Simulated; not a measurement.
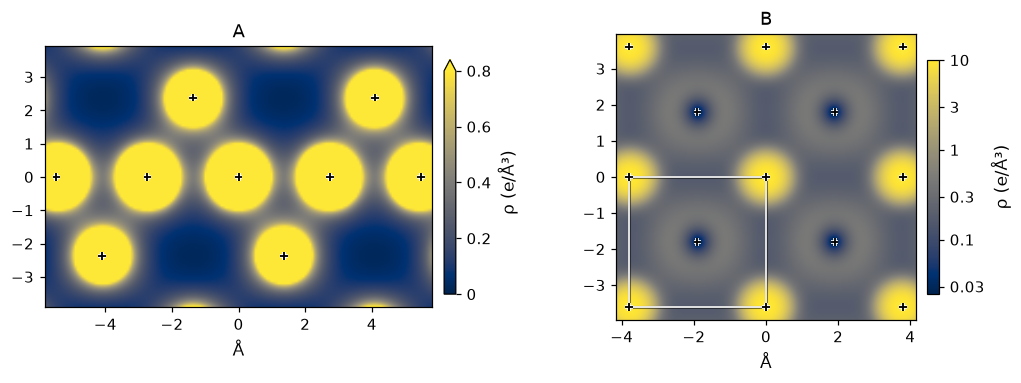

The valence electron density of 2 systems, each on a plane through atoms (crosses mark nuclei in the plane).

Level of theory: Kohn-Sham DFT of a periodic cell, r2SCAN0 form with a typed share of exact exchange, built-in PAW.

System 1: TiSi, the (001) plane of the conventional cell. Space group Amm2; a cell that goes back to a database of computed crystals (as listed there, or changed since), not necessarily the ambient phase; computed pressure about −4 GPa in this cell.

```
Ti Si
1.0
     3.79895    0.00000    0.00000
     0.00000    3.61339    0.00000
     0.00000    0.00000    4.27896
Ti Si
2 2
Direct
  0.00000 0.00000 0.04484
  0.00000 0.50000 0.54484
  0.50000 0.50000 0.05666
  0.50000 0.00000 0.55666
```

System 2: SbPt, the (110) plane of the conventional cell. Space group P6₃/mmc; computed pressure about 4 GPa in this cell.

```cif
data_structure
_symmetry_space_group_name_H-M 'P 1'
_symmetry_Int_Tables_number 1
_cell_length_a 4.1200
_cell_length_b 4.1200
_cell_length_c 5.4700
_cell_angle_alpha 90.000
_cell_angle_beta 90.000
_cell_angle_gamma 120.000
_cell_volume 80.41
loop_
_atom_site_label
_atom_site_type_symbol
_atom_site_fract_x
_atom_site_fract_y
_atom_site_fract_z
_atom_site_occupancy
Pt1 Pt 0.00000 0.00000 0.50000 1
Pt2 Pt 0.00000 0.00000 0.00000 1
Sb1 Sb 0.66667 0.33333 0.75000 1
Sb2 Sb 0.33333 0.66667 0.25000 1
```

Which map belongs to which system?

Answer. Panel A is system 2, SbPt: the plane holds Pt and Sb. Pt–Pt (2.74 Å): the density is about 0.4 e/Å³ at the midpoint. Panel B is system 1, TiSi: the plane holds Ti and Si. Ti–Si (2.62 Å): the density is about 0.3 e/Å³ at the midpoint.

Timing: of two timed runs behind this (inputs of 2 to 4 atoms), the shorter took 54 s of wall time and the longer 85 s, on 1 to 2 threads of Intel Xeon Platinum 8259CL (Skylake/Cascade Lake) or Intel Xeon at 2.3 GHz. Launch command of the longer: `dft run input.yaml --threads 1 --pin off --max-ram 3584MiB --backend cpu --events-out ev --progress --plain --runs-dir out`. The hosts were shared with other jobs. The program was a development build.
